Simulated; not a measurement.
**Two runs on CrB4**

System: CrB4 (Immm, 5 atoms in the cell).
Method of run 1: Kohn-Sham DFT of a periodic cell, revPBE, built-in PAW, spin-polarised.

The structure derives from an entry of the Crystallography Open Database. Text and figures count atoms from 1; the logs count them from 0 in places.

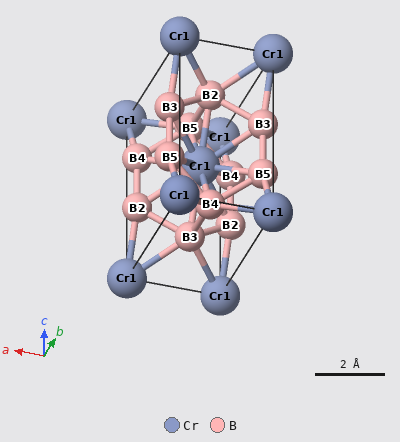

Fig. 1: The input geometry (ball-and-stick view of the cell 2 times as large as that of the calculation, set on its symmetry axes, seen at an oblique angle; atoms are numbered from 1 in the order of the input). An atom can appear more than once, as a periodic image. Near neighbours in the periodic cell (some may lie outside the picture): Cr has 12 B at 2.10 to 2.22 Å; B has 4 B at 1.71 to 1.85 Å and 3 Cr at 2.10 to 2.22 Å.

Input file, run 1:
```yaml
crystal:
  lattice:
    - [-1.43585, 2.3741, 2.7428]
    - [1.43585, -2.3741, 2.7428]
    - [1.43585, 2.3741, -2.7428]
  atoms:
    - { symbol: Cr, position: [0.0, 0.0, 0.0], spin: 3.0 }
    - { symbol: B, position: [0.5374, 0.3441, 0.1933] }
    - { symbol: B, position: [0.4626, 0.6559, 0.8067] }
    - { symbol: B, position: [0.8492, 0.6559, 0.1933] }
    - { symbol: B, position: [0.1508, 0.3441, 0.8067] }
hamiltonian:
  xc: revpbe
  pseudopotentials: { kind: paw }
magnetization:
  spin_polarized: true
kpoints:
  mp_grid: { grid: [8, 8, 8] }
scf:
  occupations: { method: fermi_dirac, width: 0.05 }
output:
  forces: true
  stress: true
  eigenvalues: true
  write_density: true
  write_potential: true
  elf: true
  volumetric_format: npy
relax:
  f_tol: 0.01
  max_steps: 40
  cell: { stress_tol: 0.05 }
```

Command:
```bash
dft run input.yaml --threads 2 --pin off --max-ram 5632MiB --backend cpu --events-out ev --progress --plain --runs-dir out
```

Hardware: 2 threads of Arm Neoverse V1, 24 GiB of memory available, shared host.

Output, shortened to warnings, some set-up lines, iterations and results (run 1):
```
WARN: the starting moments were not kept: the SCF closed with an absolute magnetisation of 5.5e-6 μB, where they sum to 3 μB in size (1 site). That is at most 0.1 of that sum. Measured as dr2_m measures the in/out step, that magnetisation stands 1.5e-11 eV from none, at or under the dr2_threshold of 1.0e-7 eV: it is no larger than a step whose dr2_m would equal this threshold. The system may hold …
Basis set: ecut = 420 eV, 747 PW (Γ), exchange–correlation on 54×54×54 points (8 copies of the dense FFT grid, shifted against one another)
Symmetry: 8 space group operations
k-points: 95 of 512
Initial density: superposition of atomic densities (chi_scale 0.1, normalization cell)
[...]
SCF iter   1: F=—  HF=-4012.883526 eV  |F-HF|=—  |Δ(HF+E_count)|=         —  Δρ=1.77e-1 (↑1.77e-1 ↓6.54e-2)  dr2=2.29e1  dr2_m=1.80e0  M=0.990 μB ∫|m|=1.709 μB  β_m=0.30  …
SCF iter   2: F=—  HF=-4009.379790 eV  |F-HF|=—  |Δ(HF+E_count)|=    3.50e0  Δρ=8.55e-2 (↑8.55e-2 ↓3.98e-2)  dr2=5.37e0  dr2_m=6.15e-1  M=0.986 μB ∫|m|=1.802 μB  β_m=0.42  …
SCF iter   3: F=—  HF=-4008.219240 eV  |F-HF|=—  |Δ(HF+E_count)|=    1.16e0  Δρ=3.47e-2 (↑2.29e-2 ↓3.47e-2)  dr2=3.03e-1  dr2_m=1.80e-1  M=0.819 μB ∫|m|=1.603 μB  β_m=0.71  …
SCF iter   4: F=—  HF=-4008.985568 eV  |F-HF|=—  |Δ(HF+E_count)|=   7.66e-1  Δρ=2.28e-2 (↑2.18e-2 ↓2.28e-2)  dr2=5.75e-2  dr2_m=1.62e-1  M=0.355 μB ∫|m|=1.046 μB  β_m=0.86  …
SCF iter   5: F=—  HF=-4009.320302 eV  |F-HF|=—  |Δ(HF+E_count)|=         —  Δρ=2.75e-2 (↑1.61e-2 ↓2.75e-2)  dr2=6.37e-2  dr2_m=1.61e-1  M=0.037 μB ∫|m|=0.230 μB  β_m=0.86  …
[... 62 lines ...]
SCF iter   6: F=—  HF=-4009.301281 eV  |F-HF|=—  |Δ(HF+E_count)|=   9.78e-9  Δρ=3.18e-7 (↑3.15e-7 ↓3.18e-7)  dr2=1.59e-10  dr2_m=9.87e-16  M=-0.000 μB ∫|m|=0.000 μB  β_m=0.77 …
SCF iter   7: F=—  HF=-4009.301281 eV  |F-HF|=—  |Δ(HF+E_count)|=  4.88e-10  Δρ=6.00e-8 (↑5.97e-8 ↓6.00e-8)  dr2=6.99e-12  dr2_m=9.27e-18  M=-0.000 μB ∫|m|=0.000 μB  β_m=0.85 …
SCF iter   8: F=-4009.301281 eV  HF=-4009.301281 eV  |F-HF|=1.82e-12  |Δ(HF+E_count)|=  1.64e-11  Δρ=2.14e-8 (↑2.14e-8 ↓2.13e-8)  dr2=9.29e-13  dr2_m=2.04e-18  M=0.000 μB …
SCF 7 converged in 8 iterations: F = -4009.301281 eV  dr2 = 9.29e-13
relax step   7: F+E_penalty+E_count = -4009.30128088 eV  Δ(F+E_penalty+E_count) = -3.456e-4 eV  max|allowed force component| = 2.090e-3 eV/Å  Δτ_max = 0.0000 Å  P = -0.017 …
basis re-selected at this cell: Δ(F+E_penalty+E_count) = -3.456e-4 eV, ΔP = +0.006 GPa vs the last step (what re-selecting the basis moved, of the pressure what is left beyond the Pulay correction that the steps carried, after the strain that the cell walked since its last selection, with what the …
SCF converged after 8 iterations
Magnetization: 0.0000 μB (13.0000 up, 13.0000 down)
Absolute magnetization: 0.0000 μB (∫|ρ↑−ρ↓|, with the PAW one-centre terms)
Spin contamination: 0.0000 ħ² per cell (⟨S²⟩ above its minimum at these occupations)
Per-site moments (μB) at R_I (Å): [(1.4440020501277082e-9, 0.8667501531093534), (-1.3244327863125834e-10, 0.7167541551702237), (-1.324432835615819e-10, 0.7167541551702235), (-1.3244339047889197e-10, 0.7167541551702237), (-1.3244336571074474e-10, 0.7167541551702235)]
Free energy (F): -4009.301281 eV
Harris-Foulkes:  -4009.301281 eV  (|F-HF|=1.82e-12)
Internal energy: -4009.295357 eV  (E = F + TS)
E sigma→0 (E₀):  -4009.298319 eV
Entropy (-TS):   -0.005924 eV (-1.185 meV/atom)
Fermi energy:    13.605481 eV
--- Per-component energies (eV) ---
  E_band       = -146.936276
  E_kinetic    = 540.800569
  E_local      = -1803.518832  (includes V_loc(G=0)·N_el)
  E_nonlocal   = 121.564892
  E_hartree    = 788.574700
  E_xc         = -270.744877
  E_vxc        = -334.065221  (∫ρ·V_xc dr)
  E_paw        = -1515.511400  (= ΣΔE_a)
  E_vpaw       = -248.867507  (= ΣTr[D̂ρ^β])
  E_aug_tail   = 0.000373  (compensation charges beyond the density's cutoff)
  E_ewald      = -1870.388735
  E_core_change = -0.072046  (= ΣΔE_core)
  E_smearing   = -0.005924  (= −TS)
  E_closure    = 0.000000  (closes the sum)
  Σ components = -4009.301281   (vs F -4009.301281, Δ=0.00e0)
--- Forces (eV/Å), atoms counted from 1 ---
  atom   1  Cr     0.00000000     0.00000000     0.00000000
  atom   2  B      0.00000000     0.00106972     0.00209029
  atom   3  B      0.00000000    -0.00106972    -0.00209029
  atom   4  B      0.00000000     0.00106972    -0.00209029
  atom   5  B      0.00000000    -0.00106972     0.00209029
  max |Σ_I F_I| component: 0.00e0 eV/Å
--- Stress (GPa, compression-positive) ---
       -0.034204       0.000000       0.000000
        0.000000      -0.016750       0.000000
        0.000000       0.000000       0.000073
  P = ⅓ Tr σ = -0.0170 GPa (-0.170 kbar)
[...]
```

For run 2 the input was changed thus:
```diff
-  xc: revpbe
+  xc: blyp
-  write_density: true
-  write_potential: true
-  elf: true
-  volumetric_format: npy
```

How does run 2 compare with run 1?

The total energies belong to different methods, so their difference says nothing on which is more stable or more accurate. The volume per atom goes from 7.52 to 7.65 Å³. The functional changes from revPBE to BLYP. The SCF takes 76 iterations over all geometry steps against 58.

Output, shortened to warnings, some set-up lines, iterations and results (run 2):
```
WARN: the starting moments were not kept: the SCF closed with an absolute magnetisation of 4.5e-6 μB, where they sum to 3 μB in size (1 site). That is at most 0.1 of that sum. Measured as dr2_m measures the in/out step, that magnetisation stands 1.0e-11 eV from none, at or under the dr2_threshold of 1.0e-7 eV: it is no larger than a step whose dr2_m would equal this threshold. The system may hold …
Basis set: ecut = 420 eV, 747 PW (Γ), exchange–correlation on 54×54×54 points (8 copies of the dense FFT grid, shifted against one another)
Symmetry: 8 space group operations
k-points: 95 of 512
Initial density: superposition of atomic densities (chi_scale 0.1, normalization cell)
[...]
SCF iter   1: F=—  HF=-4014.571009 eV  |F-HF|=—  |Δ(HF+E_count)|=         —  Δρ=1.75e-1 (↑1.75e-1 ↓6.86e-2)  dr2=2.35e1  dr2_m=1.71e0  M=1.030 μB ∫|m|=1.697 μB  β_m=0.30  …
SCF iter   2: F=—  HF=-4011.027801 eV  |F-HF|=—  |Δ(HF+E_count)|=    3.54e0  Δρ=8.35e-2 (↑8.35e-2 ↓4.23e-2)  dr2=5.58e0  dr2_m=5.76e-1  M=1.021 μB ∫|m|=1.798 μB  β_m=0.42  …
SCF iter   3: F=—  HF=-4009.792227 eV  |F-HF|=—  |Δ(HF+E_count)|=    1.24e0  Δρ=3.56e-2 (↑2.34e-2 ↓3.56e-2)  dr2=3.87e-1  dr2_m=1.81e-1  M=0.845 μB ∫|m|=1.599 μB  β_m=0.71  …
SCF iter   4: F=—  HF=-4010.559707 eV  |F-HF|=—  |Δ(HF+E_count)|=   7.67e-1  Δρ=2.44e-2 (↑2.17e-2 ↓2.44e-2)  dr2=7.96e-2  dr2_m=1.71e-1  M=0.372 μB ∫|m|=1.040 μB  β_m=0.86  …
SCF iter   5: F=—  HF=-4010.895168 eV  |F-HF|=—  |Δ(HF+E_count)|=         —  Δρ=2.41e-2 (↑1.69e-2 ↓2.41e-2)  dr2=2.76e-2  dr2_m=1.43e-1  M=0.030 μB ∫|m|=0.186 μB  β_m=0.86  …
[... 84 lines ...]
SCF iter   2: F=—  HF=-4010.891693 eV  |F-HF|=—  |Δ(HF+E_count)|=   1.92e-6  Δρ=3.47e-7 (↑3.47e-7 ↓3.28e-7)  dr2=1.58e-10  dr2_m=1.40e-13  M=-0.000 μB ∫|m|=0.000 μB  β_m=0.35 …
SCF iter   3: F=—  HF=-4010.891693 eV  |F-HF|=—  |Δ(HF+E_count)|=  6.00e-11  Δρ=1.98e-7 (↑1.95e-7 ↓1.98e-7)  dr2=4.38e-11  dr2_m=1.39e-13  M=-0.000 μB ∫|m|=0.000 μB  β_m=0.68 …
SCF iter   4: F=-4010.891693 eV  HF=-4010.891693 eV  |F-HF|=9.09e-13  |Δ(HF+E_count)|=  3.55e-11  Δρ=8.92e-8 (↑8.15e-8 ↓8.92e-8)  dr2=9.98e-12  dr2_m=3.12e-14  M=-0.000 μB …
SCF 9 converged in 4 iterations: F = -4010.891693 eV  dr2 = 9.98e-12
relax step   9: F+E_penalty+E_count = -4010.89169350 eV  Δ(F+E_penalty+E_count) = -8.557e-6 eV  max|allowed force component| = 4.234e-5 eV/Å  Δτ_max = 0.0000 Å  P = -0.000 …
basis re-selected at this cell: Δ(F+E_penalty+E_count) = -8.557e-6 eV, ΔP = +0.000 GPa vs the last step (what re-selecting the basis moved, of the pressure what is left beyond the Pulay correction that the steps carried, after the strain that the cell walked since its last selection, with what the …
SCF converged after 4 iterations
Magnetization: -0.0000 μB (13.0000 up, 13.0000 down)
Absolute magnetization: 0.0000 μB (∫|ρ↑−ρ↓|, with the PAW one-centre terms)
Spin contamination: 0.0000 ħ² per cell (⟨S²⟩ above its minimum at these occupations)
Per-site moments (μB) at R_I (Å): [(-1.864549318325921e-7, 0.8659555515873426), (1.6666689260409685e-8, 0.7159306436903764), (1.6666689273559838e-8, 0.7159306436903767), (1.6666689247991656e-8, 0.7159306436903764), (1.6666689238733182e-8, 0.7159306436903767)]
Free energy (F): -4010.891693 eV
Harris-Foulkes:  -4010.891693 eV  (|F-HF|=9.09e-13)
Internal energy: -4010.884920 eV  (E = F + TS)
E sigma→0 (E₀):  -4010.888307 eV
Entropy (-TS):   -0.006774 eV (-1.355 meV/atom)
Fermi energy:    13.607586 eV
--- Per-component energies (eV) ---
  E_band       = -142.199497
  E_kinetic    = 542.356108
  E_local      = -1828.747801  (includes V_loc(G=0)·N_el)
  E_nonlocal   = 126.350108
  E_hartree    = 797.023836
  E_xc         = -263.911994
  E_vxc        = -324.859412  (∫ρ·V_xc dr)
  E_paw        = -1524.703502  (= ΣΔE_a)
  E_vpaw       = -251.346659  (= ΣTr[D̂ρ^β])
  E_aug_tail   = 0.000382  (compensation charges beyond the density's cutoff)
  E_ewald      = -1859.269904
  E_core_change = 0.017847  (= ΣΔE_core)
  E_smearing   = -0.006774  (= −TS)
  E_closure    = -0.000000  (closes the sum)
  Σ components = -4010.891693   (vs F -4010.891693, Δ=0.00e0)
--- Forces (eV/Å), atoms counted from 1 ---
  atom   1  Cr     0.00000000     0.00000000    -0.00000000
  atom   2  B      0.00000000    -0.00003224    -0.00004234
  atom   3  B      0.00000000     0.00003224     0.00004234
  atom   4  B      0.00000000    -0.00003224     0.00004234
  atom   5  B      0.00000000     0.00003224    -0.00004234
  max |Σ_I F_I| component: 0.00e0 eV/Å
--- Stress (GPa, compression-positive) ---
        0.000210       0.000000       0.000000
        0.000000       0.000853      -0.000000
        0.000000      -0.000000      -0.001388
  P = ⅓ Tr σ = -0.0001 GPa (-0.001 kbar)
[...]
```

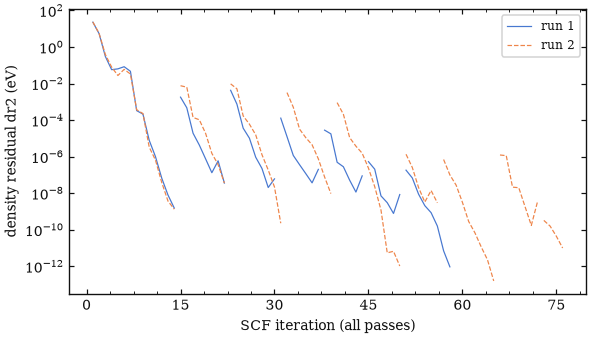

Fig. 2: Convergence of the two runs: density residual dr2 against the SCF iteration. A break in a curve parts two SCF passes. Run 1 takes 58 iterations in all, and run 2 takes 76.

The two runs side by side:

```tsv
quantity	run 1	run 2
outcome	converged	converged
free energy per atom (eV)	−801.8603	−802.1783
energy per atom, smearing taken to zero (eV)	−801.8597	−802.1777
gap on the mesh (eV)	0.00	0.00
net moment of the cell (μB)	0.00	0.00
absolute moment of the cell (μB)	0.00	0.00
pressure (GPa)	−0.02	0.00
volume per atom (Å³)	7.52	7.65
largest force (eV/Å)	0.002	0.000
SCF iterations	58	76
irreducible k-points	95	95
wall time (shared host)	40 s	51 s
```

For both runs: Warnings: starting moments were lost or changed. Points of doubt noted for this run: forces on files of another functional.
